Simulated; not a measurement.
Optical-spectrum calculation of AlGa3N4

The run: optical-spectrum calculation of AlGa3N4 (P-43m, 8 atoms in the cell). Method and program: DFT PBE, scalar-relativistic, plane waves, PAW, no spin polarisation.

The structure derives from a Materials Project entry. It belongs to a series of runs on one base structure; here: independent-particle dielectric function. Figures and captions count atoms from 1; the log counts them from 0 in places.

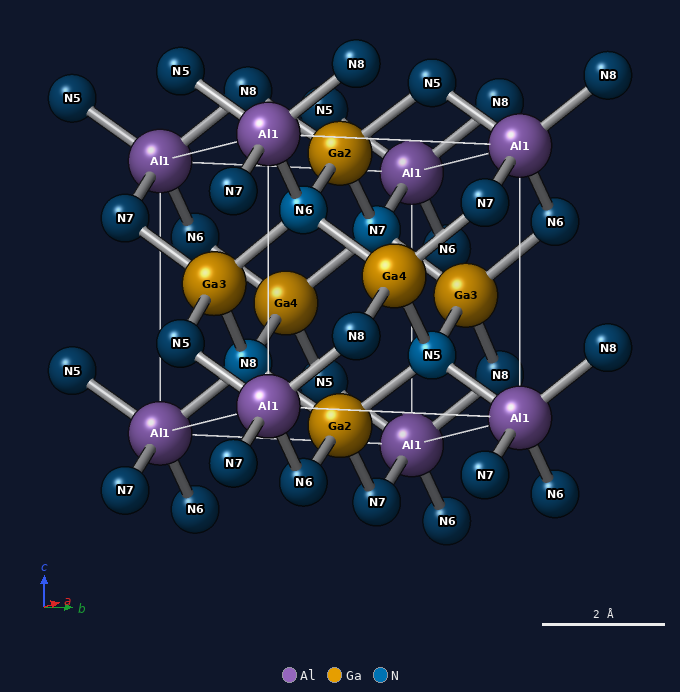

The structure as given in the input (ball-and-stick view of the cell of the calculation, seen at an oblique angle; neighbours outside the cell are drawn fainter; atoms are numbered from 1 in the order of the input).

**Results in brief**

```csv
quantity,value
outcome,converged
space group (tolerance 0.01 Å),P-43m (215)
electrons treated,62
free energy,−13427.9198 eV
Fermi energy,9.697 eV
gap on the k-point mesh,2.15 eV
hardware,"2 threads of Arm Neoverse V2, 24 GiB of memory available, shared host"
wall time,75 s (CPU time 2.5 min)
peak memory,1.4 GiB
```

**Input**
```yaml
crystal:
  lattice:
    - [4.5114331871, 0.0, 0.0]
    - [0.0, 4.5114331871, 0.0]
    - [0.0, 0.0, 4.5114331871]
  atoms:
    - { symbol: Al, position: [0.0, 0.0, 0.0] }
    - { symbol: Ga, position: [0.5, 0.5, 0.0] }
    - { symbol: Ga, position: [0.5, 0.0, 0.5] }
    - { symbol: Ga, position: [0.0, 0.5, 0.5] }
    - { symbol: "N", position: [0.7557438351, 0.7557438351, 0.2442561649] }
    - { symbol: "N", position: [0.7557438351, 0.2442561649, 0.7557438351] }
    - { symbol: "N", position: [0.2442561649, 0.7557438351, 0.7557438351] }
    - { symbol: "N", position: [0.2442561649, 0.2442561649, 0.2442561649] }
basis:
  ecutwfc: 420
kpoints:
  mp_grid: { grid: [6, 6, 6] }
hamiltonian:
  xc: pbe
scf:
  occupations: { method: gaussian, width: 0.01 }
  n_extra_bands: 32
output:
  eigenvalues: true
  optics: { e_range: [0, 14], sigma: 0.1, nscf_kmesh: { grid: [10, 10, 10] } }
checkpoint:
  read: start.run
  write: ck
  compress: false
  write_wavefunctions: false
  write_every: 100000
```

Run as:
```bash
dft run input.yaml --threads 2 --pin off --max-ram 7168MiB --backend cpu --events-out ev --progress --plain --runs-dir out
```

**Output**
```
Warning: checkpoint.read: basis.xc_grid differs: saved 2, current 1 (points along each axis for each point of the dense box; where the key is left out runs that use forces, runs that use the stress, dielectric runs by a finite field, finite-displacement phonons, runs of phonons.displacement_patterns under a GGA or a meta-GGA, phonons by method: dfpt, dielectric runs by the response, runs on support functions, runs on PAW files under a meta-GGA or a hybrid on one, runs at kind: all_electron or under a hybrid on a GGA, runs under a text's formulas of a gradient, and runs on PAW files that evaluate rPW86 or Becke's exchange or LYP's correlation can take a finer level, which can go by the root key accuracy; a number is taken as typed: the saved number, typed, holds this deck to the state's level, where the deck is accepted there); the SCF iterates at this deck's level from the saved density; a trajectory continued from that state goes on on another energy surface; basis.xc_grid: 2, typed and accepted, keeps it on the saved one
scf.n_extra_bands = 32 over 31 filled bands (N_el = 62.0): the run solves 63 bands
Engine: dft, aarch64-unknown-linux-gnu
Pseudopotentials: kind: paw
Pseudopotential: Al, paw, valence charge 3, recommended cutoff 420 eV (normal), Al.paw
Pseudopotential: Ga, paw, valence charge 13, recommended cutoff 420 eV (normal), Ga.paw
Pseudopotential: N, paw, valence charge 5, recommended cutoff 420 eV (normal), N.paw
Functional definition: PBE
  parameter kappa = 0.804
  parameter beta = 0.06672455060314922
  exchange = pbe_x(kappa = kappa, mu = beta*pi^2/3)
  correlation = pbe_c(beta = beta)
Crystal: 8 atoms, lattice volume = 91.821 Å³
Basis set: ecut = 420 eV, 1791 PW (Γ)
Bands: 63, of which v1, the nominal top of the filled ones, is band 31 counted from 1 (30 counted from 0)
Symmetry: 24 space group operations
Space group: P-43m (ITA 215), of the structure as read, at distance tolerance 4.5e-5 Å
k-points: 20 of 216 (time reversal used)
Non-local potential: Al, projectors of the file, l = 0: 2, l = 1: 2, l = 2: 1
Non-local potential: Ga, projectors of the file, l = 0: 2, l = 1: 2, l = 2: 3, l = 3: 1
Non-local potential: N, projectors of the file, l = 0: 2, l = 1: 2, l = 2: 1
PAW form: soft (Blöchl's): semilocal exchange-correlation on the pseudo side does not see the compensation charge
PAW one-centre angular grid: Al, 110 points (default); XC on 64 Gauss nodes
PAW one-centre angular grid: Ga, 590 points (default); XC on 64 Gauss nodes
PAW one-centre angular grid: N, 110 points (default); XC on 64 Gauss nodes
Initial density: read from a saved state, or passed on in memory by an earlier SCF of this step, an earlier step, the calling program or the single point that the run made first
Initial wavefunctions: pseudopotential atomic-orbital guess
Functional: x = pbe(κ = 0.804, μ = 0.2195149727645171), c = pbe(β = 0.06672455060314922)
iter 1 solved again at ethr=2.28e-8 eV; its pass at ethr=3.10e-3 eV (dr2=1.41e-5 eV) is discarded
SCF iter   1: F=—  HF=-13427.919793 eV  |F-HF|=—  |Δ(HF+E_count)|=         —  Δρ=8.41e-7  dr2=7.36e-10  ethr=2.28e-8  ⟨swp⟩=8.6  Hψ=10162  notcnv=0  defer=4
eigensolver tolerance schedule: the retry pair's looser diagonalisation over-reported the residual by 19177.19 of it (diagonalisation noise at 0.16 of the residual, at the tolerance the schedule requests for it); recorded, not acted on — ethr = c·dr2/N_el stays at c = 1.0e-1
preconditioner: auto → Resta (q_TF=auto, 2.555 Å⁻¹)  ε∞=2.7  [insulator: Δε(μ)=2.146 eV  Ē_g=23.460 eV  σ=0.010 eV  W_gap=1.00  n_scr=26 (ndim 8)  ℏωp=30.5 eV  f_vac=0.000  D(μ)=0.00/eV (n_scr^D=0)  ε∞_Penn≈2.7]
SCF iter   2: F=—  HF=-13427.919792 eV  |F-HF|=—  |Δ(HF+E_count)|=   9.55e-7  Δρ=4.39e-7  dr2=2.15e-10  ethr=1.19e-12  ⟨swp⟩=2.6  Hψ=2009  notcnv=0  defer=3
iter 3 did not close the SCF: its close was put off for the readings that it lacked (scf_convergence_deferred on its scf_iter line)
SCF iter   3: F=-13427.919792 eV  HF=-13427.919792 eV  |F-HF|=1.82e-12  |Δ(HF+E_count)|=  2.18e-11  Δρ=6.34e-8  dr2=4.44e-12  ethr=1.00e-12  ⟨swp⟩=1.2  Hψ=1206  notcnv=0  defer=2
iter 4 did not close the SCF: its close was put off for the readings that it lacked (scf_convergence_deferred on its scf_iter line)
SCF iter   4: F=-13427.919792 eV  HF=-13427.919792 eV  |F-HF|=3.64e-12  |Δ(HF+E_count)|=    0.00e0  Δρ=3.11e-8  dr2=4.61e-13  ethr=1.00e-12  ⟨swp⟩=1.0  Hψ=1151  notcnv=0  defer=2
iter 5 did not close the SCF: its close was put off for the readings that it lacked (scf_convergence_deferred on its scf_iter line)
SCF iter   5: F=-13427.919792 eV  HF=-13427.919792 eV  |F-HF|=3.64e-12  |Δ(HF+E_count)|=  3.64e-12  Δρ=1.19e-8  dr2=7.06e-14  ethr=1.00e-12  ⟨swp⟩=1.0  Hψ=1151  notcnv=0  defer=2
iter 6 did not close the SCF: its close was put off for the readings that it lacked (scf_convergence_deferred on its scf_iter line)
SCF iter   6: F=-13427.919792 eV  HF=-13427.919792 eV  |F-HF|=5.46e-12  |Δ(HF+E_count)|=  5.46e-12  Δρ=2.18e-9  dr2=2.77e-15  ethr=1.00e-12  ⟨swp⟩=1.0  Hψ=1151  notcnv=0  defer=2
SCF iter   7: F=-13427.919792 eV  HF=-13427.919792 eV  |F-HF|=3.64e-12  |Δ(HF+E_count)|=  1.82e-12  Δρ=5.43e-10  dr2=2.14e-16  ethr=1.00e-12  ⟨swp⟩=2.9  Hψ=3063  notcnv=0
SCF 1 converged in 7 iterations: F = -13427.919792 eV  dr2 = 2.14e-16
  greatest PAW one-centre occupation: 0.995 electrons in one spin orbital (limit 2), on the Ga atom at site 1 (counted from 0), in its partial waves of l = 2
```

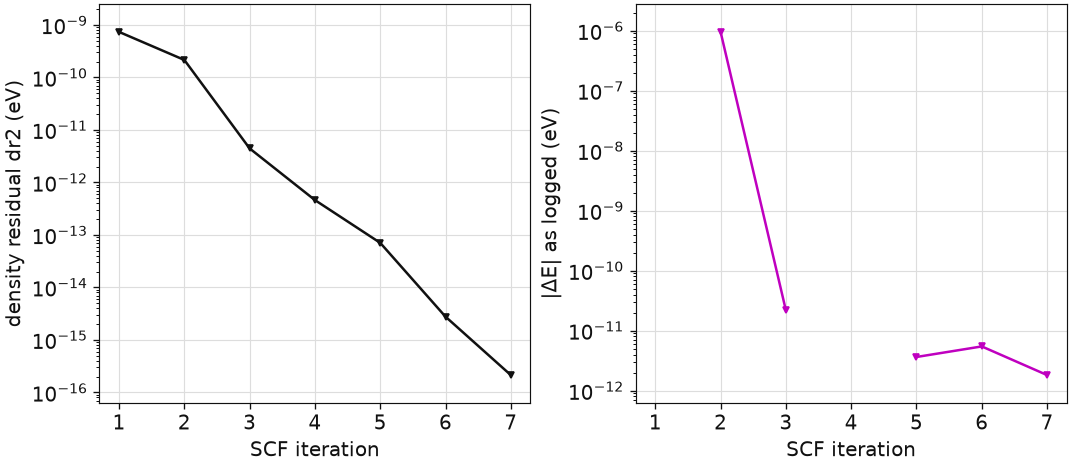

Convergence of the self-consistent field: density residual dr2 and size of the energy change against the SCF iteration. The residual falls at every step.

```
NSCF: frozen V_eff on 56 k-points
Optics k sum: 0 of 56 k-points
Optics k sum: 3 of 56 k-points
Optics k sum: 6 of 56 k-points
Optics k sum: 9 of 56 k-points
Optics k sum: 12 of 56 k-points
Optics k sum: 14 of 56 k-points
Optics k sum: 17 of 56 k-points
Optics k sum: 20 of 56 k-points
Optics k sum: 23 of 56 k-points
Optics k sum: 26 of 56 k-points
Optics k sum: 28 of 56 k-points
Optics k sum: 31 of 56 k-points
Optics k sum: 34 of 56 k-points
Optics k sum: 37 of 56 k-points
Optics k sum: 40 of 56 k-points
Optics k sum: 42 of 56 k-points
Optics k sum: 45 of 56 k-points
Optics k sum: 48 of 56 k-points
Optics k sum: 51 of 56 k-points
Optics k sum: 54 of 56 k-points
Optics k sum: 56 of 56 k-points
Optics k sum: 0 of 56 k-points
Optics k sum: 3 of 56 k-points
Optics k sum: 6 of 56 k-points
Optics k sum: 9 of 56 k-points
Optics k sum: 12 of 56 k-points
Optics k sum: 14 of 56 k-points
Optics k sum: 17 of 56 k-points
Optics k sum: 20 of 56 k-points
Optics k sum: 23 of 56 k-points
Optics k sum: 26 of 56 k-points
Optics k sum: 28 of 56 k-points
Optics k sum: 31 of 56 k-points
Optics k sum: 34 of 56 k-points
Optics k sum: 37 of 56 k-points
Optics k sum: 40 of 56 k-points
Optics k sum: 42 of 56 k-points
Optics k sum: 45 of 56 k-points
Optics k sum: 48 of 56 k-points
Optics k sum: 51 of 56 k-points
Optics k sum: 54 of 56 k-points
Optics k sum: 56 of 56 k-points
SCF converged after 7 iterations
Free energy (F): -13427.919792 eV
Harris-Foulkes:  -13427.919792 eV  (|F-HF|=3.64e-12)
Internal energy: -13427.919792 eV  (E = F + TS)
E sigma→0 (E₀):  -13427.919792 eV
Fermi energy:    9.696943 eV
--- Per-component energies (eV) ---
  E_band       = -33.733014
  E_kinetic    = 896.449161
  E_local      = -6572.133889  (includes V_loc(G=0)·N_el)
  E_nonlocal   = 1478.065691
  E_hartree    = 3003.905902
  E_xc         = -486.744619
  E_vxc        = -508.411004  (∫ρ·V_xc dr)
  E_paw        = -6956.066436  (= ΣΔE_a)
  E_vpaw       = -1335.515139  (= ΣTr[D̂ρ^β])
  E_aug_tail   = 0.000363  (compensation charges beyond the density's cutoff)
  E_ewald      = -4791.395965
  E_smearing   = -0.000000  (= −TS)
  E_closure    = -0.000000  (closes the sum)
  Σ components = -13427.919792   (vs F -13427.919792, Δ=0.00e0)
--- Band table (eV; the first three rows and the last of 20) ---
  k-point 0: bands = ["-6.8317", "-5.7206", "-5.7206", "-5.7206", "-4.5623", "-4.5469", "-4.5469", "-4.5469", "-4.4692", "-4.4692", "-4.3541", "-4.3541", "-4.3541", "-4.3227", "-4.3227", "-4.2634", "-2.8614", "-2.8614", "-2.8614", "2.7285", "2.7285", "3.4492", "6.2523", "6.2523", "6.2523", "6.2727", "6.2727", "6.2727", "8.6237", "8.6237", "8.6237", "10.7701", "12.0797", "12.0797", "12.0797", "14.9824", "14.9824", "17.0238", "19.2827", "19.2827", "19.2827", "20.5869", "20.5869", "20.7733", "22.7167", "22.7167", "22.7167", "22.7886", "22.7886", "22.7886", "26.9193", "27.3002", "27.3002", "27.3002", "27.3404", "27.3404", "30.3421", "30.3421", "30.3421", "31.6626", "33.6003", "33.6003", "33.6003"]
  k-point 1: bands = ["-6.7277", "-5.7482", "-5.7218", "-5.7218", "-4.5591", "-4.5441", "-4.5441", "-4.5193", "-4.4644", "-4.4577", "-4.3815", "-4.3815", "-4.3531", "-4.3332", "-4.3225", "-4.2719", "-3.1317", "-2.8099", "-2.8099", "2.8407", "2.9998", "3.6331", "5.9754", "6.0035", "6.0035", "6.0404", "6.3962", "6.3962", "7.8890", "8.4468", "8.4468", "11.5389", "12.3746", "12.6467", "12.6467", "15.1844", "15.4401", "17.2758", "18.7612", "19.4875", "19.4875", "20.3632", "20.4604", "20.5716", "21.9125", "21.9125", "22.4820", "22.4820", "22.8636", "23.0193", "24.3290", "27.4770", "27.7478", "27.7478", "27.8205", "29.2118", "30.5990", "30.7652", "30.7652", "31.3509", "31.9746", "32.2952", "33.1984"]
  k-point 2: bands = ["-6.4539", "-5.8534", "-5.7242", "-5.7242", "-4.5309", "-4.5309", "-4.5288", "-4.4772", "-4.4405", "-4.4405", "-4.4316", "-4.4296", "-4.3481", "-4.3445", "-4.3228", "-4.2939", "-3.6898", "-2.7086", "-2.7086", "3.1299", "3.4285", "4.2881", "5.3544", "5.5620", "5.5620", "5.5945", "6.6994", "6.7714", "6.7714", "7.9723", "7.9723", "12.7426", "13.0867", "13.9398", "13.9398", "15.6188", "16.4228", "17.2023", "18.4070", "19.8709", "19.9192", "19.9192", "20.1298", "20.1616", "20.3128", "20.3128", "21.7221", "21.8083", "21.8083", "23.2610", "23.7660", "27.8461", "28.2068", "29.0386", "29.0386", "29.5975", "29.9947", "30.5043", "30.8090", "31.0847", "31.5281", "31.5281", "33.0500"]
  k-point 19: bands = ["-6.0369", "-5.8315", "-5.8315", "-5.8315", "-4.5553", "-4.5553", "-4.5553", "-4.4882", "-4.4882", "-4.3888", "-4.3888", "-4.3888", "-4.2935", "-4.2935", "-4.2935", "-3.3978", "-3.3978", "-3.3978", "-2.9439", "1.9343", "1.9343", "1.9343", "2.5208", "7.6495", "7.6495", "7.6495", "7.9217", "7.9217", "7.9767", "7.9767", "7.9767", "13.4057", "13.4057", "13.4057", "14.6850", "17.4816", "17.4816", "17.4816", "17.8873", "18.4816", "18.4816", "19.2746", "19.2746", "19.2746", "19.3046", "19.3046", "19.3046", "24.3958", "24.3958", "24.3958", "25.3137", "26.8841", "26.8841", "28.1876", "28.1876", "28.1876", "28.6019", "28.6019", "28.6019", "31.1906", "31.1906", "31.1906", "32.2273"]
```

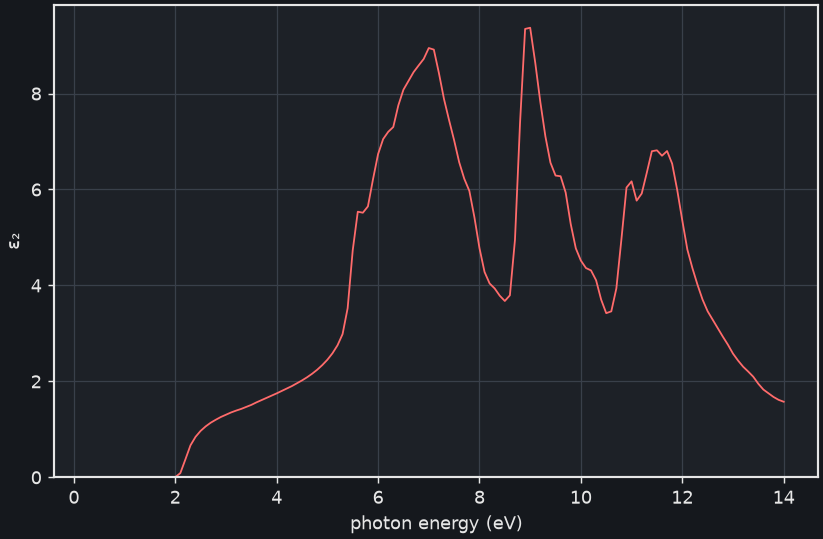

Imaginary part of the dielectric function from interband transitions of independent particles (the three axes agree). Its largest value, about 9.4, is at 9.0 eV.

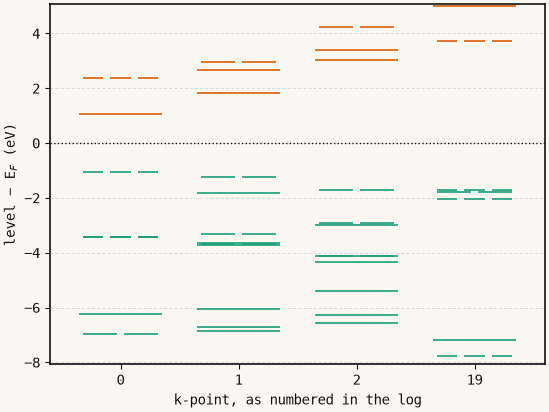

Kohn–Sham levels near the Fermi level (dotted) at the few k-points that the log prints; levels within 0.02 eV of each other stand side by side. Among these points the highest filled and lowest empty levels are 2.15 eV apart, which is the gap on the mesh.
